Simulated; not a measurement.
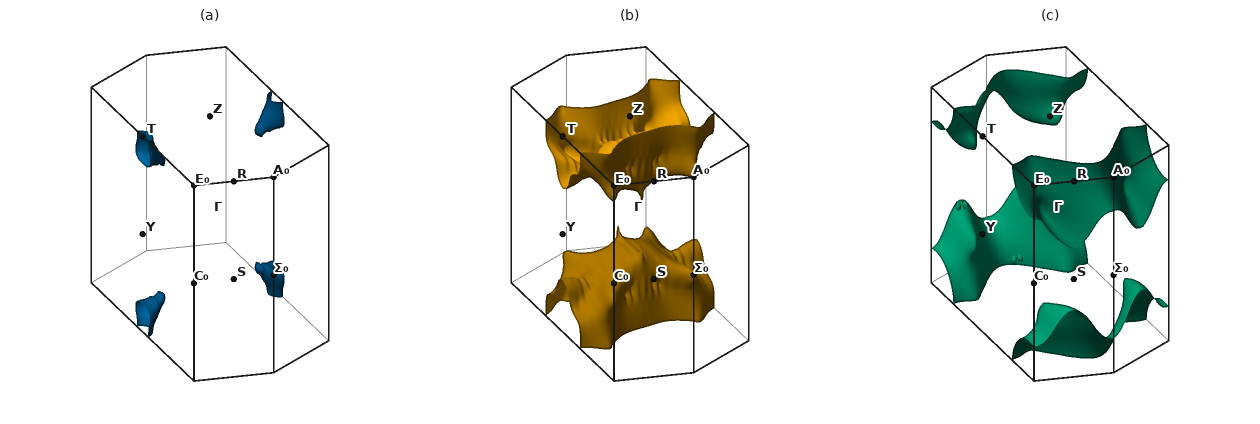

A computed Fermi surface in the first Brillouin zone. Each panel holds one band. The brighter face of a sheet looks towards empty states.

> Which lattice has this zone with these labels?

Base-centred orthorhombic.

> What do the sheets look like?

Panel (a): one hole pocket centred at T (0.56 % of the zone).
Panel (b): two electron pockets on the Γ–Z line (each 0.36 % of the zone) and one open hole tube parallel to Γ–Y.
Panel (c): one open electron tube parallel to Γ–Y and specks under 0.04 % of the zone, which the mesh doesn't resolve and which may come from the interpolation.
A pocket cut by a face of the zone is counted once with the part on the opposite face.
The shape of the surface of panel (b) and panel (c) changes its kind within 0.03 eV of this level, so small parts may appear, vanish, join or separate.

The surface was computed for TiAl₂ (space group Cmmm, No. 65); other compounds with the same structure and electron count can look alike.

These are results of DFT PBE, scalar-relativistic, plane waves, PAW; levels and slopes on a dense k mesh at the converged density, not measurements. No spin polarisation. Mesh 20×20×18, interpolated with the band slopes. Unrelaxed database geometry (largest force 0.9 eV/Å).

A magnetic state wasn't tried and may lie lower. Necks and pockets thinner than about two mesh steps aren't resolved, so separate pockets may in truth be joined.

Cost: the run behind this (6 atoms in its input) took 47 s of wall time on 2 threads of Intel Xeon Platinum 8488C (Sapphire Rapids), with a peak memory of 1.4 GiB. The command was `dft run input.yaml --threads 2 --pin off --max-ram 5120MiB --backend cpu --events-out ev --progress --plain --runs-dir out`. The host was shared, so the time is rough. The program was a development build.
